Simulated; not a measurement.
Geometry relaxation of Si16C16F (part 1 of 5)

- system: Si16C16F (slab, 33 atoms in the cell)
- method: DFT PBE, scalar-relativistic, plane waves, PAW, PAW set soft_1, spin-polarised

The structure derives from an entry of the Crystallography Open Database. The input holds or restrains some coordinates. Forces given for the steps count only the free coordinates. Figures and captions count atoms from 1; the log counts them from 0 in places.

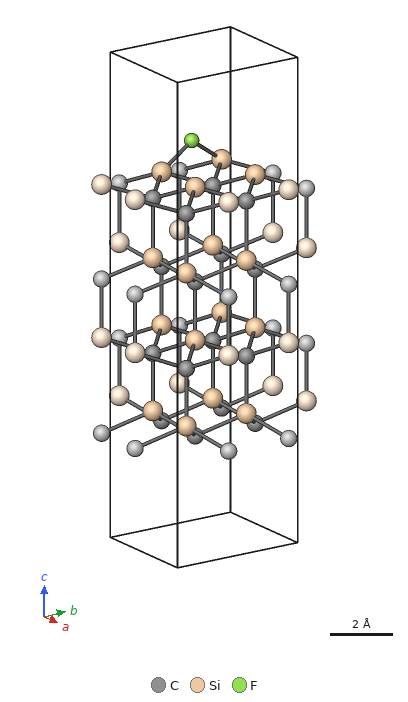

The starting structure (ball-and-stick view of the cell of the calculation, with the vacuum cut short, seen slightly off an axis; neighbours outside the cell are drawn fainter). An atom can appear more than once, as a periodic image.

Input file
```yaml
crystal:
  lattice:
    - [6.184029488, 0.0, 0.0]
    - [-3.092014744, 5.3555266343, 0.0]
    - [0.0, 0.0, 23.7342141321]
  atoms:
    - { symbol: C, position: [0.1666666667, 0.3333333333, 0.1685330712] }
    - { symbol: C, position: [0.1666666667, 0.8333333333, 0.1685330712] }
    - { symbol: C, position: [0.6666666667, 0.3333333333, 0.1685330712] }
    - { symbol: C, position: [0.6666666667, 0.8333333333, 0.1685330712] }
    - { symbol: Si, position: [0.3333333333, 0.1666666667, 0.1950687193] }
    - { symbol: Si, position: [0.3333333333, 0.6666666667, 0.1950687193] }
    - { symbol: Si, position: [0.8333333333, 0.1666666667, 0.1950687193] }
    - { symbol: Si, position: [0.8333333333, 0.6666666667, 0.1950687193] }
    - { symbol: C, position: [0.3333333333, 0.1666666667, 0.2754213997] }
    - { symbol: C, position: [0.3333333333, 0.6666666667, 0.2754213997] }
    - { symbol: C, position: [0.8333333333, 0.1666666667, 0.2754213997] }
    - { symbol: C, position: [0.8333333333, 0.6666666667, 0.2754213997] }
    - { symbol: Si, position: [0.1666666667, 0.3333333333, 0.3019570478] }
    - { symbol: Si, position: [0.1666666667, 0.8333333333, 0.3019570478] }
    - { symbol: Si, position: [0.6666666667, 0.3333333333, 0.3019570478] }
    - { symbol: Si, position: [0.6666666667, 0.8333333333, 0.3019570478] }
    - { symbol: C, position: [0.1666666667, 0.3333333333, 0.383588365] }
    - { symbol: C, position: [0.1666666667, 0.8333333333, 0.383588365] }
    - { symbol: C, position: [0.6666666667, 0.3333333333, 0.383588365] }
    - { symbol: C, position: [0.6666666667, 0.8333333333, 0.383588365] }
    - { symbol: Si, position: [0.3333333333, 0.1666666667, 0.4085725938] }
    - { symbol: Si, position: [0.3333333333, 0.6666666667, 0.4085725938] }
    - { symbol: Si, position: [0.8333333333, 0.1666666667, 0.4085725938] }
    - { symbol: Si, position: [0.8333333333, 0.6666666667, 0.4085725938] }
    - { symbol: C, position: [0.3333333333, 0.1666666667, 0.491583249] }
    - { symbol: C, position: [0.3333333333, 0.6666666667, 0.491583249] }
    - { symbol: C, position: [0.8333333333, 0.1666666667, 0.491583249] }
    - { symbol: C, position: [0.8333333333, 0.6666666667, 0.491583249] }
    - { symbol: Si, position: [0.1666666667, 0.3333333333, 0.5154674203] }
    - { symbol: Si, position: [0.1666666667, 0.8333333333, 0.5154674203] }
    - { symbol: Si, position: [0.6666666667, 0.3333333333, 0.5154674203] }
    - { symbol: Si, position: [0.6666666667, 0.8333333333, 0.5154674203] }
    - { symbol: F, position: [0.1666666667, 0.5833333333, 0.5504892641], spin: 1.0 }
basis:
  ecutwfc: 420
kpoints:
  mp_grid: { grid: [6, 6, 1] }
hamiltonian:
  xc: pbe
  pseudopotentials: { kind: paw, paw: { folder: soft_1 } }
scf:
  occupations: { method: gaussian, width: 0.05 }
output:
  forces: true
  eigenvalues: true
  populations: true
magnetization:
  spin_polarized: true
relax:
  adjacent_minimum: "off"
  f_tol: 0.025
  max_steps: 16
  constraints:
    - { sites: [0, 1, 2, 3, 4, 5, 6, 7, 8, 9, 10, 11, 12, 13, 14, 15, 16, 17, 18, 19, 20, 21, 22, 23, 24, 25, 26, 27, 28, 29, 30, 31] }
    - { sites: [32], fix: xy }
efield:
  axis: 3
  dipole_correction: true
  ramp_width: 0.04
```

Run as:
```bash
dft run input.yaml --threads 4 --pin off --max-ram 12288MiB --backend cpu --events-out ev --progress --plain --runs-dir out
```

What the program printed
```
Engine: dft, aarch64-unknown-linux-gnu
Pseudopotentials: kind: paw
Pseudopotential: C, paw, valence charge 4, recommended cutoff 420 eV (normal), [file]
Pseudopotential: Si, paw, valence charge 4, recommended cutoff 420 eV (normal), [file]
Pseudopotential: F, paw, valence charge 7, recommended cutoff 420 eV (normal), [file]
Functional definition: PBE
  parameter kappa = 0.804
  parameter beta = 0.06672455060314922
  exchange = pbe_x(kappa = kappa, mu = beta*pi^2/3)
  correlation = pbe_c(beta = beta)
Crystal: 33 atoms, lattice volume = 786.047 Å³
Basis set: ecut = 420 eV, 15385 PW (Γ), exchange–correlation on 90×90×320 points (8 copies of the dense FFT grid, shifted against one another)
Bands: 101, of which v1, the nominal top of the filled ones, is band 68 counted from 1 (67 counted from 0)
Symmetry: 2 space group operations
k-points: 13 of 36 (time reversal used)
Non-local potential: C, projectors of the file, l = 0: 2, l = 1: 2, l = 2: 1
Non-local potential: Si, projectors of the file, l = 0: 2, l = 1: 2, l = 2: 1
Non-local potential: F, projectors of the file, l = 0: 2, l = 1: 2, l = 2: 1
PAW form: soft (Blöchl's): semilocal exchange-correlation on the pseudo side does not see the compensation charge
PAW one-centre angular grid: C, 110 points (default); XC on 64 Gauss nodes
PAW one-centre angular grid: Si, 110 points (default); XC on 64 Gauss nodes
PAW one-centre angular grid: F, 110 points (default); XC on 64 Gauss nodes
Initial density: superposition of atomic densities (neutral atoms: chi_scale 0, normalization atom)
Starting moments: Σ|m| = 1 μB on 1 of 33 sites
Initial wavefunctions: pseudopotential atomic-orbital guess
Functional: x = pbe(κ = 0.804, μ = 0.2195149727645171), c = pbe(β = 0.06672455060314922)
```

A run of the PBE relaxation behind this (33 atoms in its input) needed 11 min on 4 threads of Arm Neoverse V1, with a peak memory of 2.8 GiB. The host was shared with other jobs. The program was a development build.
